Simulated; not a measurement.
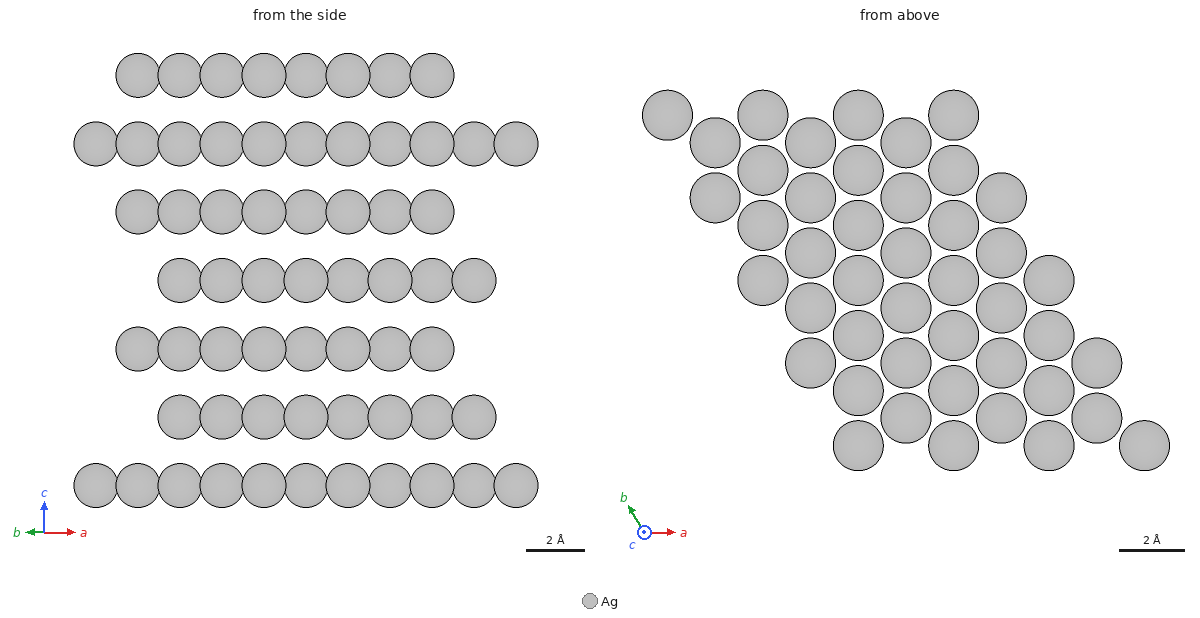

A spheres-only picture of a periodic slab, seen from the side and from above. The surface normal points up in side views; the vacuum is left out. 3×4 cells are drawn in the plane, with atoms at the edges repeated.

The cell holds 7 Ag. The slab was cut from bulk Ag (R-3m).

Q: How far does the slab extend along the normal?

A: About 14 Å from the lowest to the highest atom.

Q: What is the stacking of atomic planes, top to bottom?

A: Seven planes: Ag / Ag / Ag / Ag / Ag / Ag / Ag.

Q: On which plane does the slab lie?

A: (0 0 1).

Computational set-up: DFT PBE, scalar-relativistic, plane waves, PAW, a plane-wave cutoff of 420 eV, the zone sampled with 12×12×1 points, Gaussian smearing of 0.1 eV, no spin polarisation.

Q: Give the work function of each face.

A: 4.48 eV on both faces.

The structure was taken from a structure based on an entry of the Materials Project, from which, or from its relaxed cell, a slab was cut. The atoms were relaxed in a fixed cell with DFT PBE, scalar-relativistic, plane waves, PAW.

The PBE relaxation behind this (7 atoms in its input) took 1.8 min (wall time) on one thread of virtual AMD Turin (Zen 5), with a peak memory of 0.61 GiB. Command: `dft run input.yaml --threads 1 --pin off --max-ram 2560MiB --backend cpu --events-out ev --progress --plain --runs-dir out`. The host was shared, and the program was a development build.
